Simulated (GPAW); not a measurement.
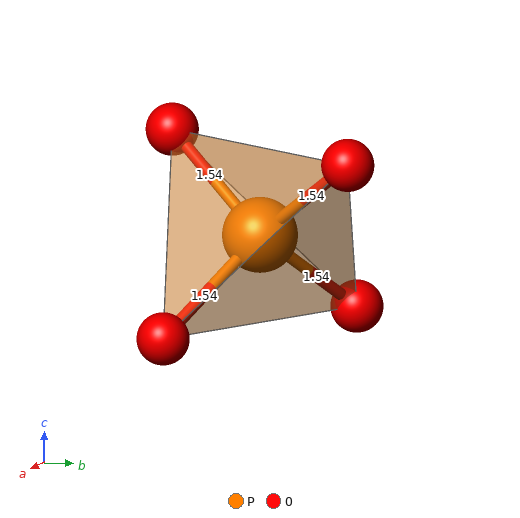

Coordination of P in BPO4 (I-4); bond lengths in Å. The shape measure S (0 to 100) is the computed least-squares distance from an ideal polyhedron; S = 0 means ideal. Origin: an entry of the Crystallography Open Database, as set up for an electronic-structure calculation.

**What geometry does the central atom have?**

PO4: an essentially ideal tetrahedron (coordination number 4, S = 0.03; next best see-saw, S = 9.1).

**Does the central atom sit at the centroid of its ligands?**

Yes, to within 0.01 Å; the site symmetry is -4.

The PBE single point behind this (6 atoms in its input) took 3.1 min of wall time on one thread of Arm Neoverse V2. The host was shared, so the time is rough.
